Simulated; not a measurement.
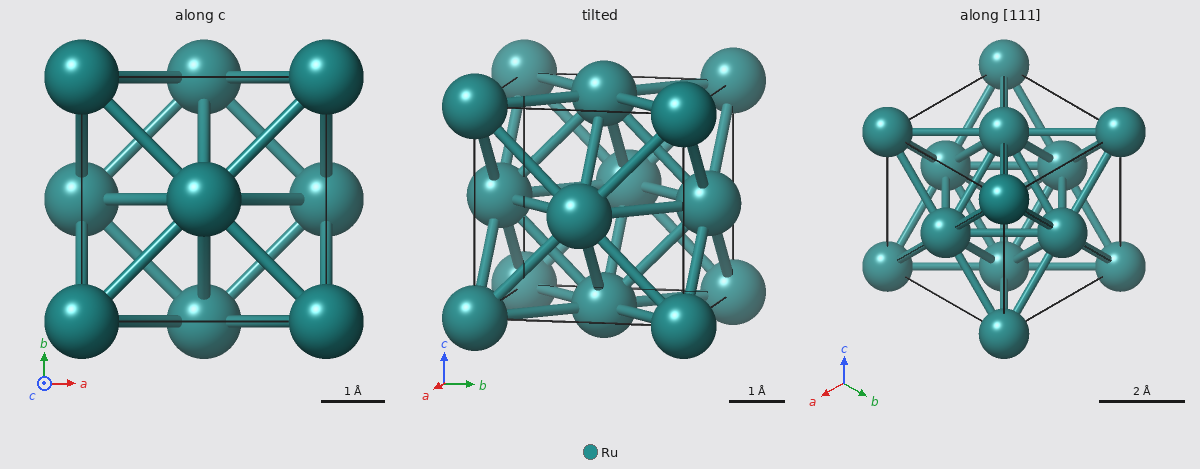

Ball-and-stick drawing of the structure, looking along the c axis, slightly off an axis and along [111]. The edges of the conventional unit cell are marked.

Determine the atoms per cell.

Answer. 4 (ruthenium), counting shared atoms by their share.

To which lattice type does it belong?

Answer. Face-centred cubic.

Which space group does it belong to?

Answer. Fm-3m (No. 225), with Ru on 4a.

Which known structure type is this?

Answer. Face-centred cubic (Cu type).

Is the bonded network molecular, chain-like, layered or three-dimensional?

Answer. The bonds build a three-dimensional framework.

Its origin is a structure as deposited in the Crystallography Open Database. The cell was then strained or its atoms displaced on purpose. It was the input of a calculation with the program.

At this level of theory the cell isn't at rest (stretched, at -19 GPa), so its distances can differ from those at equilibrium, the more so the softer the solid.

Time and hardware: the PBE single point behind this took 1.9 s of wall time on one thread (processor not recorded). The command was `dft run input.yaml --threads 1 --pin off --max-ram 1331MiB --backend cpu --events-out ev --progress --plain --runs-dir out`. The program was a development build.
